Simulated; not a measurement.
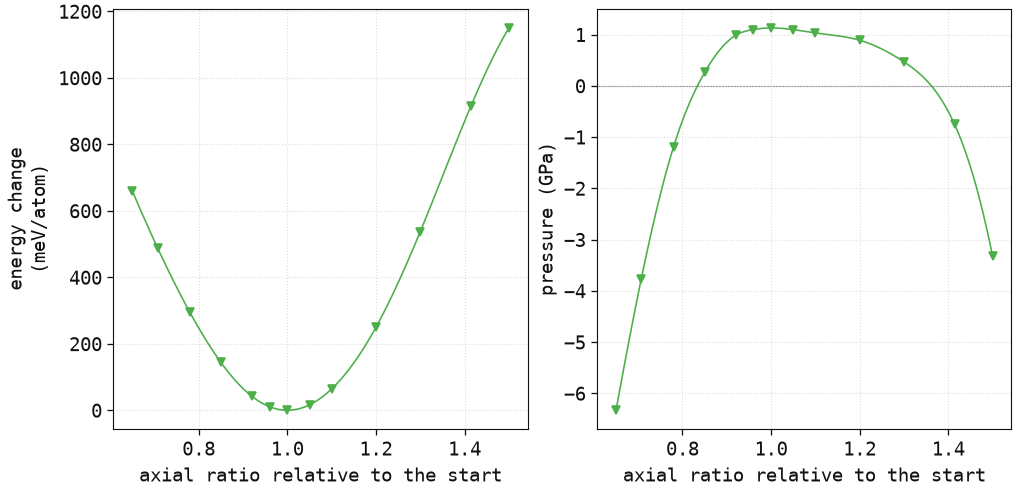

Plotted: energy change and pressure against relative axial ratio for BP, space group F-43m (No. 216).

The given structure:
```yaml
crystal:
  lattice:
    - [0.00000, 2.26900, 2.26900]
    - [2.26900, 0.00000, 2.26900]
    - [2.26900, 2.26900, 0.00000]
  atoms:
    - { symbol: B, position: [0.00000, 0.00000, 0.00000] }
    - { symbol: P, position: [0.75000, 0.75000, 0.75000] }
```

Calculation: deformation of a crystal at fixed volume, lengths along the axis scaled against those across it, fractional coordinates fixed, by plane-wave density functional theory with PAW datasets, free energies less that of the undisturbed cell, pressure positive in compression; scalar-relativistic. Level: PBE, no spin polarisation.

wave cutoff 420 eV; k mesh 12×12×12; occupations Gaussian; smearing width 0.05 eV; k shift (0, 0, 0) (mesh steps); start as given; path tetragonal; axis direction (0, 0, 1) (Cartesian unit vector).

Where does the curve of the energy change have its lowest point?

Answer. The lowest computed point is at relative axial ratio 1.000 (0 meV/atom), and no other minimum shows.

How does the pressure vary with relative axial ratio?

Answer. It goes from −6.332 GPa at relative axial ratio 0.650 to −3.329 GPa at 1.500, not monotonically, with a high of 1.129 GPa at 1.000, and changes sign near 0.84 and 1.34.

Limits of the calculation: gap closes along the scan on a mesh chosen for the insulator; reference crystal is not relaxed.

Time and hardware: 13 of the runs behind this (PBE single point; inputs of 2 atoms) took 2.6 to 5.9 s of wall time each (median 4.1 s), on one thread of Arm Neoverse V1. Launch command: `dft run input.yaml --threads 1 --pin off --max-ram 2560MiB --backend cpu --events-out ev --progress --plain --runs-dir out`. The hosts were shared with other jobs. The program was a development build.
